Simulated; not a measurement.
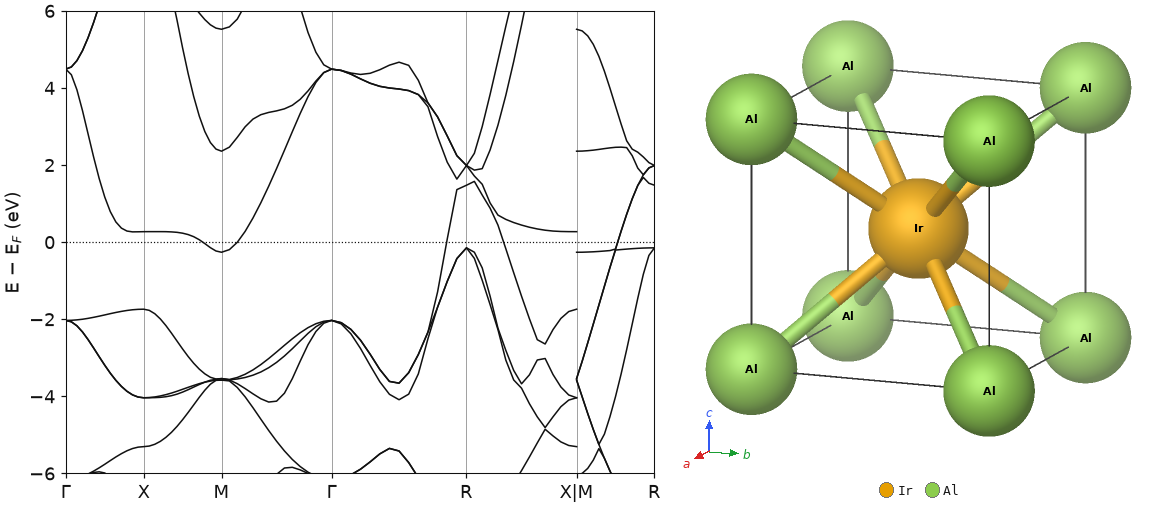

Band structure, beside the structure. Energies are counted from the Fermi level.

System: CsCl-type IrAl, space group Pm-3m (No. 221), 2 atoms in the cell.

```cif
data_structure
_symmetry_space_group_name_H-M 'Pm-3m'
_symmetry_Int_Tables_number 221
_cell_length_a 2.9946
_cell_length_b 2.9946
_cell_length_c 2.9946
_cell_angle_alpha 90.000
_cell_angle_beta 90.000
_cell_angle_gamma 90.000
_cell_volume 26.85
loop_
_atom_site_label
_atom_site_type_symbol
_atom_site_symmetry_multiplicity
_atom_site_Wyckoff_symbol
_atom_site_fract_x
_atom_site_fract_y
_atom_site_fract_z
_atom_site_occupancy
Ir1 Ir 1 b 0.50000 0.50000 0.50000 1
Al1 Al 1 a 0.00000 0.00000 0.00000 1
```

Method: r2SCAN, built-in PAW, no spin polarisation, no spin-orbit coupling, 7×7×7 k mesh, 500 eV cutoff, Fermi-Dirac smearing of 0.05 eV.

**Metal, semiconductor or insulator?**

A metal: 2 bands cross the Fermi level along this path.

**On which lines of the path do bands cross the Fermi level?**

Bands cross the Fermi level on X–M, M–Γ, Γ–R, R–X and M–R, and not on Γ–X.

**Which levels at R lie nearest to the Fermi level?**

At R the nearest levels lie 0.15 eV below and 1.47 eV above the Fermi level.

Spin-orbit coupling is left out, which matters for Ir. The PAW data sets were made with another functional. The k mesh is thin for a metal, so its Fermi level is uncertain by some hundredths of an eV. The cell comes from a database of computed structures, and whether it is the stable form of this composition wasn't checked.

Timing: the r2SCAN band structure behind this (2 atoms in its input) needed 1.8 s of wall time on 2 threads of Arm Neoverse V2, with a peak memory of 0.33 GiB. Command: `dft run input.yaml --threads 2 --pin off --max-ram 5632MiB --backend cpu --events-out ev --progress --plain --runs-dir out`. The host was shared, and the program was a development build.
